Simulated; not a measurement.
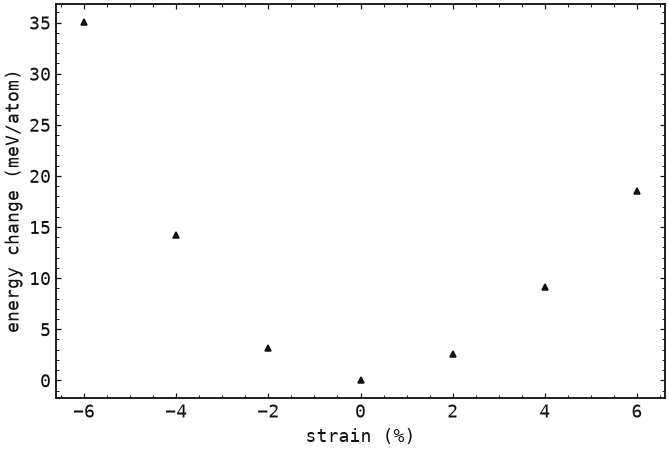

The figure shows the energy change against strain for P, space group Cmce (No. 64).

The given structure:
```
CELL_PARAMETERS angstrom
3.32252 0.00000 0.00000
0.00000 10.19152 0.00000
0.00000 0.00000 4.16686
ATOMIC_POSITIONS crystal
P 0.00000 0.89362 0.92810
P 0.50000 0.89362 0.57190
P 0.50000 0.60638 0.07190
P 0.00000 0.60638 0.42810
P 0.50000 0.39362 0.92810
P 0.00000 0.39362 0.57190
P 0.00000 0.10638 0.07190
P 0.50000 0.10638 0.42810
```

Calculation: energy, stress and cell of a relaxed crystal along a series of strains, atoms and what the cell freedom names relaxed within the symmetry; stress is positive in compression; plane waves with PAW datasets, Γ-centred k mesh; energies extrapolated to zero smearing. Level: PBE with D3(BJ), no spin polarisation.

- wave cutoff: 420 eV
- k mesh: 10×4×8
- occupations: Gaussian
- smearing width: 0.1 eV
- strain kind: uniaxial along a
- cell freedom: lengths b and c free, angles held

From this curve and the settings, what does the calculation give for the volume change, c/a and stress xx at the same points?

The volume change goes from −1.09 % at strain −6 % to −3.30 % at 6 %, not monotonically, with a high of 0.00 % at 0 %. The c/a falls from 1.4022 at strain −6 % to 1.1005 at 6 %. The stress xx falls from 11.43 GPa at strain −6 % to −5.45 GPa at 6 %, and changes sign near 0 %.

```csv
strain (%),volume change (%),c/a,stress xx (GPa)
-6,-1.09,1.4022,11.43
-4,-0.37,1.3542,6.83
-2,-0.11,1.3039,3.03
0,0.00,1.2541,-0.06
2,-0.80,1.2004,-2.29
4,-2.06,1.1477,-3.87
6,-3.30,1.1005,-5.45
```

Wall times with 8 atoms in the input: PBE+D3(BJ) single point, 13 s; PBE+D3(BJ) cell relaxation (6 runs), 94 s to 2.2 min each. They ran on one thread of Intel Xeon Platinum 8488C (Sapphire Rapids). Launch command: `dft run input.yaml --threads 1 --pin off --max-ram 2560MiB --backend cpu --events-out ev --progress --plain --runs-dir out`. Each time covers all that its run computed. The hosts were shared with other jobs. The program was a development build.
